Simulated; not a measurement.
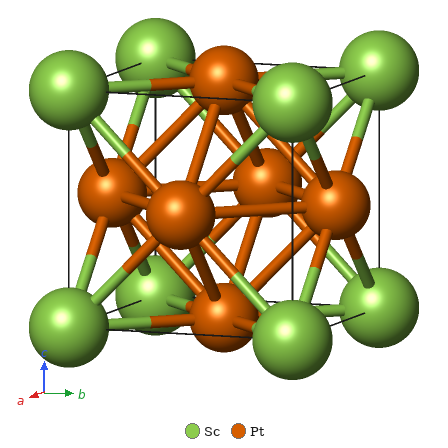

System: ScPt₃, space group Pm-3m (No. 221). The picture shows the conventional cell.

The given structure:
```cif
data_structure
_symmetry_space_group_name_H-M 'P 1'
_symmetry_Int_Tables_number 1
_cell_length_a 3.9537
_cell_length_b 3.9537
_cell_length_c 3.9537
_cell_angle_alpha 90.000
_cell_angle_beta 90.000
_cell_angle_gamma 90.000
_cell_volume 61.80
loop_
_atom_site_label
_atom_site_type_symbol
_atom_site_fract_x
_atom_site_fract_y
_atom_site_fract_z
_atom_site_occupancy
Sc1 Sc 0.00000 0.00000 0.00000 1
Pt1 Pt 0.00000 0.50000 0.50000 1
Pt2 Pt 0.50000 0.00000 0.50000 1
Pt3 Pt 0.50000 0.50000 0.00000 1
```

How it was computed, with an electronic-structure code: harmonic phonon frequencies at the zone centre with atoms at rest in the given cell, without the long-range term of polar modes, the three translations left out, imaginary frequencies are negative; plane waves with PAW datasets, Γ-centred k mesh. Level: PBEsol, no spin polarisation.

wave cutoff 420 eV; k mesh 10×10×10; occupations Fermi–Dirac; smearing width 0.15 eV; pressure 0 GPa; phonon method linear response.

Predict the zone-centre optical phonon frequencies (the three acoustic modes are left out).

No frequency is imaginary, so the structure is stable to these displacements (zone-boundary modes weren't tested here). The highest mode lies at 233.2 cm⁻¹. The optical modes lie at 125.4 (×3), 161.0 (×3), 233.2 (×3) cm⁻¹.

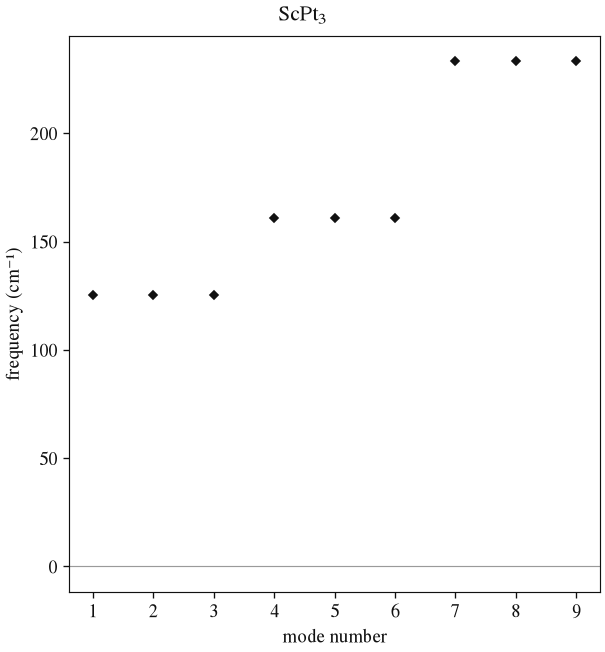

Note: metal sensitive to the k mesh.

Time and hardware: a run of the PBEsol phonon calculation behind this took 3.9 min of wall time on one thread of Arm Neoverse V1, with a peak memory of 1.7 GiB. The command was `dft run input.yaml --threads 1 --pin off --max-ram 3072MiB --backend cpu --events-out ev --progress --plain --runs-dir out`. The host was shared, and the program was a development build.
